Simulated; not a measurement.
System: SbAs, space group R-3m (No. 166).

Structure:
```xyz
2
Lattice="2.0127 1.1621 3.6123 -2.0127 1.1621 3.6123 0.0000 -2.3241 3.6123" Properties=species:S:1:pos:R:3 pbc="T T T"
Sb    0.0000    0.0000    5.4185
As    0.0000    0.0000    0.0000
```

How it was computed, with an electronic-structure code: all atoms of one element of a crystal moved along a line, all else fixed, by plane-wave density functional theory with PAW datasets, free energies less that of the undisturbed cell; scalar-relativistic. Level: r2SCAN, no spin polarisation.

- wave cutoff: 500 eV
- k mesh: 12×12×12
- occupations: Gaussian
- smearing width: 0.15 eV
- k shift: (0, 0, 0) (mesh steps)
- start: as given
- moved element: Sb
- direction: (1, 0, 0) (Cartesian unit vector)

The points at displacement −0.225, −0.075, 0.15 and 0.3 follow from computed ones by symmetry.

Describe the result: the energy change against displacement. The displacement takes the values −0.3000, −0.2250, −0.1500, −0.0750, 0.0000, 0.0750, 0.1500, 0.2250, 0.2625, 0.3000 Å.

The energy falls on both sides, so the starting structure is a maximum along this path and is unstable to this distortion. The energy change is −0.0679 eV/cell at displacement −0.3000 Å and −0.0679 eV/cell at 0.3000 Å; the lowest computed point is at displacement −0.3000 Å (−0.0679 eV/cell), at the edge of the range, so the minimum may lie beyond it; the curve passes over a maximum at 0.0000 Å (0.0000 eV/cell). The harmonic force constant k (E = k x²/2 near the start) is −3.27 eV/Å².

| displacement (Å) | energy change (eV/cell) |
| --- | --- |
| −0.3000 | −0.0679 |
| −0.2250 | −0.0552 |
| −0.1500 | −0.0309 |
| −0.0750 | −0.0088 |
| 0.0000 | 0.0000 |
| 0.0750 | −0.0088 |
| 0.1500 | −0.0309 |
| 0.2250 | −0.0552 |
| 0.2625 | −0.0638 |
| 0.3000 | −0.0679 |

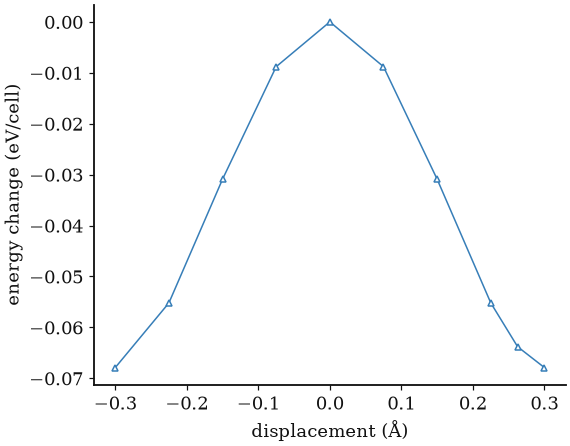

Note: reference crystal is not relaxed.

Timing: 5 of the runs behind this (r2SCAN single point; inputs of 2 atoms) took 1.7 to 1.8 min of wall time each (median 1.7 min), on one thread of Arm Neoverse V1. Launch command: `dft run input.yaml --threads 1 --pin off --max-ram 2560MiB --backend cpu --events-out ev --progress --plain --runs-dir out`. The hosts were shared with other jobs. The program was a development build.
